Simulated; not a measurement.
AlGaP₂ (space group P-4m2, No. 115): the input geometry of an electronic-structure calculation (not necessarily at equilibrium).

```
Al Ga P
1.0
     3.86549    0.00000    0.00000
     0.00000    3.86549    0.00000
     0.00000    0.00000    5.45561
Al Ga P
1 1 2
Cartesian
  1.9327 1.9327 2.7278
  0.0000 0.0000 0.0000
  0.0000 1.9327 1.3660
  1.9327 0.0000 4.0896
```

Describe how the polyhedra about Al and Ga are linked (bonds: Al–P below 2.7 Å and Ga–P below 2.7 Å).

Al: AlP4 tetrahedron, sharing corners with twelve neighbours; Ga: GaP4 tetrahedron, sharing corners with twelve neighbours.

They form a three-dimensional framework of corner-sharing tetrahedra.

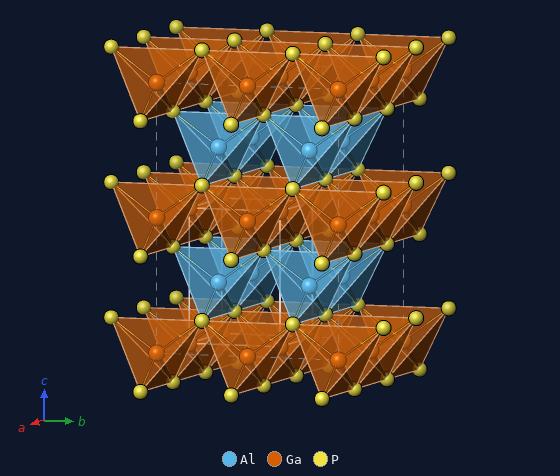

Polyhedra are drawn about Al and Ga (bonds: Al–P below 2.7 Å and Ga–P below 2.7 Å); other atoms are plain spheres.

Cost: a run of the PBEsol single point behind this (4 atoms in its input) took 7.2 s of wall time on 2 threads of Intel Xeon Platinum 8259CL (Skylake/Cascade Lake), with a peak memory of 0.46 GiB. The host was shared, so the time is rough. The program was a development build.
